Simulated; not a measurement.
## C: a changed input and its effect

System: C (R-3m, 8 atoms in the cell).
Method of run A: DFT, PBE, plane waves, PAW, no spin polarisation.

The structure derives from a Materials Project entry. The geometry comes from this level: r2scan-rvv10 (a point of a series of volumes). Text and figures count atoms from 1; the logs count them from 0 in places.

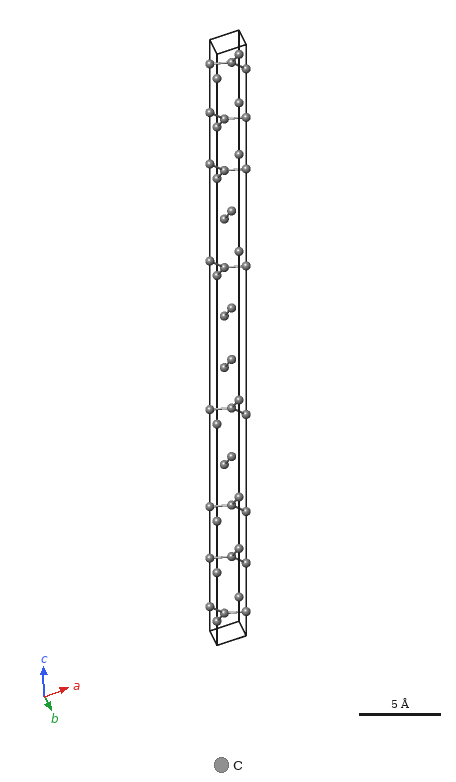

**Figure 1.** The structure as given in the input (ball-and-stick view of the cell 3 times as large as that of the calculation, set on its symmetry axes, seen at an oblique angle). An atom can appear more than once, as a periodic image.

The input, run A:
```yaml
crystal:
  lattice:
    - [1.1938724834, 0.6892825996, 13.2479706475]
    - [-1.1938724834, 0.6892825996, 13.2479706475]
    - [0.0, -1.3785651993, 13.2479706475]
  atoms:
    - { symbol: C, position: [0.0410203355, 0.0410203355, 0.0410203355] }
    - { symbol: C, position: [0.8768761369, 0.8768761369, 0.8768761369] }
    - { symbol: C, position: [0.7897911207, 0.7897911207, 0.7897911207] }
    - { symbol: C, position: [0.1231238631, 0.1231238631, 0.1231238631] }
    - { symbol: C, position: [0.9589796645, 0.9589796645, 0.9589796645] }
    - { symbol: C, position: [0.3743533876, 0.3743533876, 0.3743533876] }
    - { symbol: C, position: [0.2102088793, 0.2102088793, 0.2102088793] }
    - { symbol: C, position: [0.6256466124, 0.6256466124, 0.6256466124] }
kpoints:
  mp_grid: { grid: [4, 4, 4] }
hamiltonian:
  xc: pbe
scf:
  occupations: { method: fermi_dirac, width: 0.02 }
  n_extra_bands: 6
output:
  forces: true
  stress: true
  eigenvalues: true
basis:
  ecutwfc: 260
```

Command:
```bash
dft run input.yaml --threads 2 --pin off --max-ram 3686MiB --backend cpu --events-out ev --progress --plain --runs-dir out
```

Hardware: 2 threads of Arm Neoverse V1, 24 GiB of memory available, shared host.

Output, shortened to warnings, some set-up lines, iterations and results (run A):
```
Warning: basis.ecutwfc = 260 eV is below the records' recommended 420 eV, and the density's cutoff is lower with it unless basis.ecutrho_ratio is high enough to keep the records' density cutoff: compare with a run at a higher cutoff
Basis set: ecut = 260 eV, 629 PW (Γ), FFT grids on a1−a3, a2−a3, a3, exchange–correlation on 30×30×144 points (8 copies of the dense FFT grid, shifted against one another)
Symmetry: 12 space group operations
k-points: 13 of 64
Initial density: superposition of atomic densities (neutral atoms: chi_scale 0, normalization atom), corrected by the library's trained network
[...]
SCF iter   1: F=—  HF=-2003.568570 eV  |F-HF|=—  |Δ(HF+E_count)|=         —  Δρ=2.22e-2  dr2=7.47e-2  ethr=1.77e-3  ⟨swp⟩=8.2  Hψ=1566  notcnv=0
SCF iter   2: F=—  HF=-2003.579881 eV  |F-HF|=—  |Δ(HF+E_count)|=   1.13e-2  Δρ=1.05e-2  dr2=1.38e-2  ethr=2.33e-4  ⟨swp⟩=2.9  Hψ=610  notcnv=0  defer=22
SCF iter   3: F=—  HF=-2003.588366 eV  |F-HF|=—  |Δ(HF+E_count)|=   8.49e-3  Δρ=1.51e-3  dr2=2.20e-3  ethr=4.31e-5  ⟨swp⟩=3.2  Hψ=594  notcnv=0  defer=22
SCF iter   4: F=—  HF=-2003.588145 eV  |F-HF|=—  |Δ(HF+E_count)|=   2.21e-4  Δρ=5.76e-4  dr2=5.50e-4  ethr=6.86e-6  ⟨swp⟩=2.8  Hψ=556  notcnv=0  defer=22
SCF iter   5: F=—  HF=-2003.588044 eV  |F-HF|=—  |Δ(HF+E_count)|=   1.02e-4  Δρ=2.10e-4  dr2=4.11e-5  ethr=1.72e-6  ⟨swp⟩=2.3  Hψ=390  notcnv=0  defer=22
SCF iter   6: F=—  HF=-2003.587752 eV  |F-HF|=—  |Δ(HF+E_count)|=   2.92e-4  Δρ=5.85e-5  dr2=1.06e-6  ethr=1.28e-7  ⟨swp⟩=2.6  Hψ=475  notcnv=0  defer=22
SCF iter   7: F=—  HF=-2003.587753 eV  |F-HF|=—  |Δ(HF+E_count)|=   8.03e-7  Δρ=1.44e-5  dr2=1.25e-7  ethr=3.30e-9  ⟨swp⟩=2.6  Hψ=485  notcnv=0  defer=22
SCF iter   8: F=-2003.587753 eV  HF=-2003.587753 eV  |F-HF|=7.45e-9  |Δ(HF+E_count)|=   1.97e-8  Δρ=3.15e-6  dr2=1.34e-8  ethr=3.13e-10  ⟨swp⟩=9.3  Hψ=1271  notcnv=0
SCF 1 converged in 8 iterations: F = -2003.587753 eV  dr2 = 1.34e-8
SCF converged after 8 iterations
Free energy (F): -2003.587753 eV
Harris-Foulkes:  -2003.587753 eV  (|F-HF|=7.45e-9)
Internal energy: -2003.587753 eV  (E = F + TS)
E sigma→0 (E₀):  -2003.587753 eV
Fermi energy:    7.527475 eV
--- Per-component energies (eV) ---
  E_band       = -51.248803
  E_kinetic    = 757.290664
  E_local      = -1247.013079  (includes V_loc(G=0)·N_el)
  E_nonlocal   = 210.692652
  E_hartree    = 383.815320
  E_xc         = -393.437353
  E_vxc        = -487.765553  (∫ρ·V_xc dr)
  E_paw        = -792.569818  (= ΣΔE_a)
  E_vpaw       = -52.085343  (= ΣTr[D̂ρ^β])
  E_aug_tail   = 0.000704  (compensation charges beyond the density's cutoff)
  E_ewald      = -922.366843
  E_smearing   = -0.000000  (= −TS)
  E_closure    = 0.000000  (closes the sum)
  Σ components = -2003.587753   (vs F -2003.587753, Δ=0.00e0)
--- Forces (eV/Å), atoms counted from 1 ---
  atom   1  C      0.00000000    -0.00000000     0.00609022
  atom   2  C      0.00000000     0.00000000    -0.01665899
  atom   3  C      0.00000000    -0.00000000     0.00673557
  atom   4  C      0.00000000    -0.00000000     0.01665899
  atom   5  C      0.00000000     0.00000000    -0.00609022
  atom   6  C      0.00000000     0.00000000    -0.00254063
  atom   7  C      0.00000000     0.00000000    -0.00673557
  atom   8  C      0.00000000    -0.00000000     0.00254063
  max |Σ_I F_I| component: 3.70e-17 eV/Å
--- Stress (GPa, compression-positive) ---
       60.153875       0.000000       0.000000
        0.000000      60.153875       0.000000
        0.000000       0.000000       4.467859
  P = ⅓ Tr σ = 41.5919 GPa (415.919 kbar)
```

For run B the input was changed thus:
```diff
-    - [1.1938724834, 0.6892825996, 13.2479706475]
-    - [-1.1938724834, 0.6892825996, 13.2479706475]
-    - [0.0, -1.3785651993, 13.2479706475]
+    - [1.2436736891, 0.7180353392, 13.8005965945]
+    - [-1.2436736891, 0.7180353392, 13.8005965945]
+    - [0.0, -1.4360706784, 13.8005965945]
```

How does run B compare with run A?

With the same functional and potentials, run B lies 108.7 meV per atom lower. The gap on the mesh goes from 3.47 to 3.27 eV. The pressure goes from 41.59 to 1.89 GPa. The volume per atom goes from 8.18 to 9.24 Å³. The SCF takes 7 iterations against 8. The plane waves at Γ go from 629 to 727.

Output, shortened to warnings, some set-up lines, iterations and results (run B):
```
Warning: basis.ecutwfc = 260 eV is below the records' recommended 420 eV, and the density's cutoff is lower with it unless basis.ecutrho_ratio is high enough to keep the records' density cutoff: compare with a run at a higher cutoff
Basis set: ecut = 260 eV, 727 PW (Γ), FFT grids on a1−a3, a2−a3, a3, exchange–correlation on 30×30×150 points (8 copies of the dense FFT grid, shifted against one another)
Symmetry: 12 space group operations
k-points: 13 of 64
Initial density: superposition of atomic densities (neutral atoms: chi_scale 0, normalization atom), corrected by the library's trained network
[...]
SCF iter   1: F=—  HF=-2004.433587 eV  |F-HF|=—  |Δ(HF+E_count)|=         —  Δρ=1.89e-2  dr2=5.71e-2  ethr=1.77e-3  ⟨swp⟩=7.8  Hψ=1497  notcnv=0
SCF iter   2: F=—  HF=-2004.449409 eV  |F-HF|=—  |Δ(HF+E_count)|=   1.58e-2  Δρ=9.02e-3  dr2=1.18e-2  ethr=1.78e-4  ⟨swp⟩=2.2  Hψ=493  notcnv=0  defer=21
SCF iter   3: F=—  HF=-2004.457872 eV  |F-HF|=—  |Δ(HF+E_count)|=   8.46e-3  Δρ=1.07e-3  dr2=2.13e-3  ethr=3.68e-5  ⟨swp⟩=3.3  Hψ=610  notcnv=0  defer=21
SCF iter   4: F=—  HF=-2004.457445 eV  |F-HF|=—  |Δ(HF+E_count)|=   4.28e-4  Δρ=4.41e-4  dr2=2.24e-4  ethr=6.66e-6  ⟨swp⟩=2.4  Hψ=520  notcnv=0  defer=21
SCF iter   5: F=—  HF=-2004.457422 eV  |F-HF|=—  |Δ(HF+E_count)|=   2.29e-5  Δρ=1.45e-4  dr2=9.71e-6  ethr=6.99e-7  ⟨swp⟩=2.2  Hψ=397  notcnv=0  defer=21
SCF iter   6: F=—  HF=-2004.457553 eV  |F-HF|=—  |Δ(HF+E_count)|=   1.31e-4  Δρ=4.42e-5  dr2=1.06e-6  ethr=3.03e-8  ⟨swp⟩=2.2  Hψ=495  notcnv=0  defer=21
SCF iter   7: F=-2004.457553 eV  HF=-2004.457553 eV  |F-HF|=4.79e-8  |Δ(HF+E_count)|=   4.15e-7  Δρ=9.14e-6  dr2=4.77e-8  ethr=3.13e-10  ⟨swp⟩=9.0  Hψ=1469  notcnv=0
SCF 1 converged in 7 iterations: F = -2004.457553 eV  dr2 = 4.77e-8
SCF converged after 7 iterations
Free energy (F): -2004.457553 eV
Harris-Foulkes:  -2004.457553 eV  (|F-HF|=4.79e-8)
Internal energy: -2004.457553 eV  (E = F + TS)
E sigma→0 (E₀):  -2004.457553 eV
Fermi energy:    6.231632 eV
--- Per-component energies (eV) ---
  E_band       = -81.253501
  E_kinetic    = 726.345276
  E_local      = -1263.012317  (includes V_loc(G=0)·N_el)
  E_nonlocal   = 204.216259
  E_hartree    = 388.530426
  E_xc         = -385.121751
  E_vxc        = -476.935250  (∫ρ·V_xc dr)
  E_paw        = -789.983830  (= ΣΔE_a)
  E_vpaw       = -48.929117  (= ΣTr[D̂ρ^β])
  E_aug_tail   = 0.000313  (compensation charges beyond the density's cutoff)
  E_ewald      = -885.431929
  E_smearing   = -0.000000  (= −TS)
  E_closure    = -0.000000  (closes the sum)
  Σ components = -2004.457553   (vs F -2004.457553, Δ=0.00e0)
--- Forces (eV/Å), atoms counted from 1 ---
  atom   1  C     -0.00000000    -0.00000000     0.00202395
  atom   2  C     -0.00000000    -0.00000000    -0.00786509
  atom   3  C     -0.00000000    -0.00000000    -0.00321036
  atom   4  C      0.00000000     0.00000000     0.00786509
  atom   5  C      0.00000000     0.00000000    -0.00202395
  atom   6  C      0.00000000     0.00000000    -0.00034411
  atom   7  C      0.00000000     0.00000000     0.00321036
  atom   8  C     -0.00000000    -0.00000000     0.00034411
  max |Σ_I F_I| component: 2.71e-18 eV/Å
--- Stress (GPa, compression-positive) ---
        1.478869      -0.000000      -0.000000
       -0.000000       1.478869       0.000000
       -0.000000       0.000000       2.726577
  P = ⅓ Tr σ = 1.8948 GPa (18.948 kbar)
```

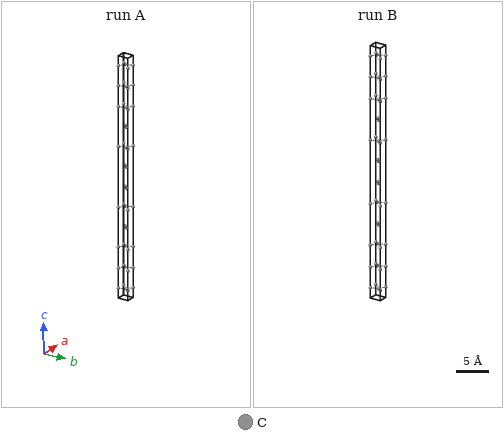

**Figure 2.** The two input geometries at one scale (ball-and-stick view of the cell 3 times as large as that of the calculation, set on its symmetry axes, seen at an oblique angle). The atoms keep their places relative to the cell (all moves are under 0.005 Å). The drawn cell changes as follows: a = b 2.388 → 2.487 Å (+4.2 %), c 39.744 → 41.402 Å (+4.2 %); the volume changes by +13.0 %. Among the contacts that change: C–C 1.379 → 1.436 Å.

The two runs side by side:

| quantity | run A | run B |
| --- | --- | --- |
| outcome | converged | converged |
| free energy per atom (eV) | −250.4485 | −250.5572 |
| gap on the mesh (eV) | 3.47 | 3.27 |
| pressure (GPa) | 41.59 | 1.89 |
| volume per atom (Å³) | 8.18 | 9.24 |
| largest force (eV/Å) | 0.017 | 0.008 |
| SCF iterations | 8 | 7 |
| irreducible k-points | 13 | 13 |
| plane waves at Γ | 629 | 727 |
| wall time (shared host) | 0.57 s | 0.57 s |

For both runs: Warnings: the cutoff is below the recommended one. The mesh needn't hold the band edges, so the true gap of this method can differ. The k-point mesh may be coarse for a cell of this size, so the results may not be converged.
